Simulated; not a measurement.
# HfSi2: a changed input and its effect

System: HfSi2 (Cmcm, 6 atoms in the cell).
Method of run 1: DFT, PBE, plane waves, PAW, no spin polarisation.

The structure comes from a database or a generator, so it may or may not be a known phase. Text and figures count atoms from 1; the logs count them from 0 in places.

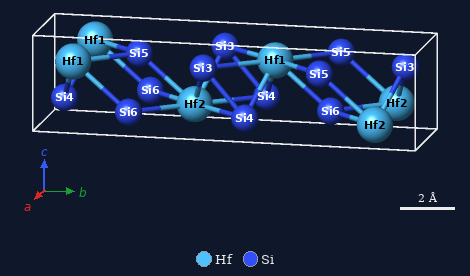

The input geometry (ball-and-stick view of the cell 2 times as large as that of the calculation, set on its symmetry axes, seen slightly off an axis; atoms are numbered from 1 in the order of the input). An atom can appear more than once, as a periodic image.

The input, run 1:
```yaml
crystal:
  lattice:
    - [1.841267674, -7.2959962755, 0.0]
    - [1.841267674, 7.2959962755, 0.0]
    - [0.0, 0.0, 3.659794351]
  atoms:
    - { symbol: Hf, position: [0.8945373087, 0.1054626913, 0.75] }
    - { symbol: Hf, position: [0.1054626913, 0.8945373087, 0.25] }
    - { symbol: Si, position: [0.5542802616, 0.4457197384, 0.75] }
    - { symbol: Si, position: [0.4457197384, 0.5542802616, 0.25] }
    - { symbol: Si, position: [0.2502818757, 0.7497181243, 0.75] }
    - { symbol: Si, position: [0.7497181243, 0.2502818757, 0.25] }
basis:
  ecutwfc: 420
kpoints:
  mp_grid: { grid: [10, 10, 10] }
hamiltonian:
  xc: pbe
scf:
  occupations: { method: cold, width: 0.001 }
output:
  forces: true
  eigenvalues: true
  stress: true
```

Command:
```bash
dft run input.yaml --threads 1 --pin off --max-ram 2560MiB --backend cpu --events-out ev --progress --plain --runs-dir out
```

Hardware: 1 thread of Arm Neoverse V2, 24 GiB of memory available, shared host.

Output, shortened to warnings, some set-up lines, iterations and results (run 1):
```
Basis set: ecut = 420 eV, 1927 PW (Γ), FFT grids on a1+a2, a2, a3, exchange–correlation on 50×108×50 points (8 copies of the dense FFT grid, shifted against one another)
Symmetry: 8 space group operations
k-points: 186 of 1000
Initial density: superposition of atomic densities (neutral atoms: chi_scale 0, normalization atom), corrected by the library's trained network
[...]
SCF iter   1: F=—  HF=-33989.339486 eV  |F-HF|=—  |Δ(HF+E_count)|=         —  Δρ=2.82e-3  dr2=2.50e-2  ethr=1.77e-3  ⟨swp⟩=6.6  Hψ=30076  notcnv=0
SCF iter   2: F=—  HF=-33989.337829 eV  |F-HF|=—  |Δ(HF+E_count)|=   1.66e-3  S|Δr|=    0.00e0  Δρ=1.40e-3  dr2=2.15e-3  ethr=3.68e-5  ⟨swp⟩=2.5  Hψ=12113  notcnv=0  defer=392
SCF iter   3: F=—  HF=-33989.338177 eV  |F-HF|=—  |Δ(HF+E_count)|=   3.48e-4  S|Δr|=    0.00e0  Δρ=5.06e-4  dr2=1.75e-4  ethr=3.16e-6  ⟨swp⟩=3.1  Hψ=12894  notcnv=0  defer=206
SCF iter   4: F=—  HF=-33989.338240 eV  |F-HF|=—  |Δ(HF+E_count)|=   6.33e-5  S|Δr|=    0.00e0  Δρ=2.41e-4  dr2=4.18e-5  ethr=2.58e-7  ⟨swp⟩=3.0  Hψ=15070  notcnv=0  defer=206
SCF iter   5: F=—  HF=-33989.338224 eV  |F-HF|=—  |Δ(HF+E_count)|=   1.67e-5  S|Δr|=    0.00e0  Δρ=5.57e-5  dr2=2.49e-6  ethr=6.15e-8  ⟨swp⟩=2.0  Hψ=14096  notcnv=0  defer=206
SCF iter   6: F=—  HF=-33989.338223 eV  |F-HF|=—  |Δ(HF+E_count)|=   3.09e-7  S|Δr|=    0.00e0  Δρ=1.28e-5  dr2=1.50e-7  ethr=3.66e-9  ⟨swp⟩=2.0  Hψ=12044  notcnv=0  defer=206
SCF iter   7: F=-33989.338223 eV  HF=-33989.338223 eV  |F-HF|=7.64e-9  |Δ(HF+E_count)|=   9.83e-8  S|Δr|=    0.00e0  Δρ=3.62e-6  dr2=9.61e-9  ethr=1.47e-10  ⟨swp⟩=7.0  …
SCF 1 converged in 7 iterations: F = -33989.338223 eV  dr2 = 9.61e-9
SCF converged after 7 iterations
Stability not checked: this state was not tested for a lower state beside it, because cold or Methfessel-Paxton smearing, or corrected tetrahedra, fill the levels in a way that the test cannot read (fill_not_monotonic; see scf.lower_state_search)
Free energy (F): -33989.338223 eV
Harris-Foulkes:  -33989.338223 eV  (|F-HF|=7.64e-9)
Internal energy: -33989.338221 eV  (E = F + TS)
E sigma→0 (E₀):  -33989.338223 eV
Entropy (-TS):   -0.000002 eV (-0.000 meV/atom)
Fermi energy:    15.505368 eV
--- Per-component energies (eV) ---
  E_band       = -21.263977
  E_kinetic    = 1016.393166
  E_local      = -13127.326254  (includes V_loc(G=0)·N_el)
  E_nonlocal   = -2386.761732
  E_hartree    = 6181.626877
  E_xc         = -825.457193
  E_vxc        = -726.095619  (∫ρ·V_xc dr)
  E_paw        = -15904.729767  (= ΣΔE_a)
  E_vpaw       = 2839.274479  (= ΣTr[D̂ρ^β])
  E_aug_tail   = 0.000023  (compensation charges beyond the density's cutoff)
  E_ewald      = -8943.083342
  E_smearing   = -0.000002  (= −TS)
  E_closure    = 0.000000  (closes the sum)
  Σ components = -33989.338223   (vs F -33989.338223, Δ=0.00e0)
--- Forces (eV/Å), atoms counted from 1 ---
  atom   1  Hf     0.00000000    -0.02318445     0.00000000
  atom   2  Hf     0.00000000     0.02318445     0.00000000
  atom   3  Si     0.00000000    -0.00245611     0.00000000
  atom   4  Si     0.00000000     0.00245611     0.00000000
  atom   5  Si     0.00000000    -0.01030797     0.00000000
  atom   6  Si     0.00000000     0.01030797     0.00000000
  max |Σ_I F_I| component: 0.00e0 eV/Å
--- Stress (GPa, compression-positive) ---
        0.002123       0.000000       0.000000
        0.000000       0.037526       0.000000
        0.000000       0.000000      -0.139265
  P = ⅓ Tr σ = -0.0332 GPa (-0.332 kbar)
```

For run 2 the input was changed thus:
```diff
-  mp_grid: { grid: [10, 10, 10] }
+  mp_grid: { grid: [8, 8, 8] }
-  occupations: { method: cold, width: 0.001 }
+  occupations: { method: tetrahedron }
```

Predict how the results change.

The free energy of run 2 is 0.6 meV per atom higher, the joint effect of these numerical settings. The largest force goes from 0.023 to 0.083 eV/Å. The number of SCF iterations is the same. The irreducible k-points go from 186 to 105. On the same kind of shared host run 2 took about 0.67 times as long.

Output, shortened to warnings, some set-up lines, iterations and results (run 2):
```
Warning: output.forces, output.stress, relax.cell or npt_langevin: where a Kohn–Sham band that disperses or a degenerate level is filled in part under the method tetrahedron, the forces or the stress that this run publishes need not agree with its energy (scf.occupations.method in the input reference, under Limitations); prefer a smearing scheme for the forces or the stress
Basis set: ecut = 420 eV, 1927 PW (Γ), FFT grids on a1+a2, a2, a3, exchange–correlation on 50×108×50 points (8 copies of the dense FFT grid, shifted against one another)
Symmetry: 8 space group operations
k-points: 105 of 512
Initial density: superposition of atomic densities (neutral atoms: chi_scale 0, normalization atom), corrected by the library's trained network
[...]
SCF iter   1: F=—  HF=-33989.335353 eV  |F-HF|=—  |Δ(HF+E_count)|=         —  Δρ=2.93e-3  dr2=3.11e-2  ethr=1.77e-3  ⟨swp⟩=6.6  Hψ=16949  notcnv=0
SCF iter   2: F=—  HF=-33989.334897 eV  |F-HF|=—  |Δ(HF+E_count)|=   4.56e-4  Δρ=1.74e-3  dr2=1.33e-2  ethr=4.57e-5  ⟨swp⟩=2.0  Hψ=6220  notcnv=0  defer=158
SCF iter   3: F=—  HF=-33989.334847 eV  |F-HF|=—  |Δ(HF+E_count)|=   4.93e-5  Δρ=3.70e-4  dr2=4.26e-4  ethr=1.96e-5  ⟨swp⟩=3.2  Hψ=6844  notcnv=0  defer=171
SCF iter   4: F=—  HF=-33989.334713 eV  |F-HF|=—  |Δ(HF+E_count)|=   1.35e-4  Δρ=3.09e-4  dr2=1.86e-4  ethr=6.26e-7  ⟨swp⟩=3.0  Hψ=8569  notcnv=0  defer=171
SCF iter   5: F=—  HF=-33989.334690 eV  |F-HF|=—  |Δ(HF+E_count)|=   2.30e-5  Δρ=1.08e-4  dr2=3.50e-5  ethr=2.74e-7  ⟨swp⟩=2.7  Hψ=7301  notcnv=0  defer=171
SCF iter   6: F=—  HF=-33989.334707 eV  |F-HF|=—  |Δ(HF+E_count)|=   1.75e-5  Δρ=3.16e-5  dr2=1.98e-6  ethr=5.15e-8  ⟨swp⟩=2.9  Hψ=5788  notcnv=0  defer=171
SCF iter   7: F=-33989.334712 eV  HF=-33989.334712 eV  |F-HF|=2.12e-8  |Δ(HF+E_count)|=   4.91e-6  Δρ=6.84e-6  dr2=7.49e-8  ethr=1.47e-10  ⟨swp⟩=5.6  Hψ=21731  notcnv=0
SCF 1 converged in 7 iterations: F = -33989.334712 eV  dr2 = 7.49e-8
SCF converged after 7 iterations
Stability not checked: this state was not tested for a lower state beside it, because cold or Methfessel-Paxton smearing, or corrected tetrahedra, fill the levels in a way that the test cannot read (fill_not_monotonic; see scf.lower_state_search)
Free energy (F): -33989.334712 eV
Harris-Foulkes:  -33989.334712 eV  (|F-HF|=2.12e-8)
Internal energy: -33989.334498 eV  (E = F + TS)
E sigma→0 (E₀):  -33989.334712 eV
Entropy (-TS):   -0.000214 eV (-0.036 meV/atom)
Fermi energy:    15.562352 eV
--- Per-component energies (eV) ---
  E_band       = -21.026141
  E_kinetic    = 1016.417919
  E_local      = -13127.621768  (includes V_loc(G=0)·N_el)
  E_nonlocal   = -2386.736246
  E_hartree    = 6181.871900
  E_xc         = -825.468045
  E_vxc        = -726.108169  (∫ρ·V_xc dr)
  E_paw        = -15904.714939  (= ΣΔE_a)
  E_vpaw       = 2839.291801  (= ΣTr[D̂ρ^β])
  E_aug_tail   = 0.000023  (compensation charges beyond the density's cutoff)
  E_ewald      = -8943.083342
  E_smearing   = -0.000214  (= −TS)
  E_closure    = 0.000000  (closes the sum)
  Σ components = -33989.334712   (vs F -33989.334712, Δ=0.00e0)
--- Forces (eV/Å), atoms counted from 1 ---
  atom   1  Hf     0.00000000    -0.08261815     0.00000000
  atom   2  Hf     0.00000000     0.08261815     0.00000000
  atom   3  Si     0.00000000    -0.02556053     0.00000000
  atom   4  Si     0.00000000     0.02556053     0.00000000
  atom   5  Si     0.00000000     0.02438289     0.00000000
  atom   6  Si     0.00000000    -0.02438289     0.00000000
  max |Σ_I F_I| component: 3.47e-18 eV/Å
--- Stress (GPa, compression-positive) ---
       -0.208191       0.000000       0.000000
        0.000000      -0.264386       0.000000
        0.000000       0.000000       0.535344
  P = ⅓ Tr σ = 0.0209 GPa (0.209 kbar)
```

The two runs side by side:

```tsv
quantity	run 1	run 2
outcome	converged	converged
free energy per atom (eV)	−5664.8897	−5664.8891
gap on the mesh (eV)	0.00	0.00
pressure (GPa)	−0.03	0.02
largest force (eV/Å)	0.023	0.083
SCF iterations	7	7
irreducible k-points	186	105
plane waves at Γ	1927	1927
wall time (shared host)	32 s	22 s
```

For both runs: Spin–orbit coupling is left out, which matters for Hf. For run 2: These settings are looser than, or depart from, a standard set-up, so the numbers are not reference values for this system. Warnings: forces and stress from tetrahedron occupations may miss the slope of the energy.
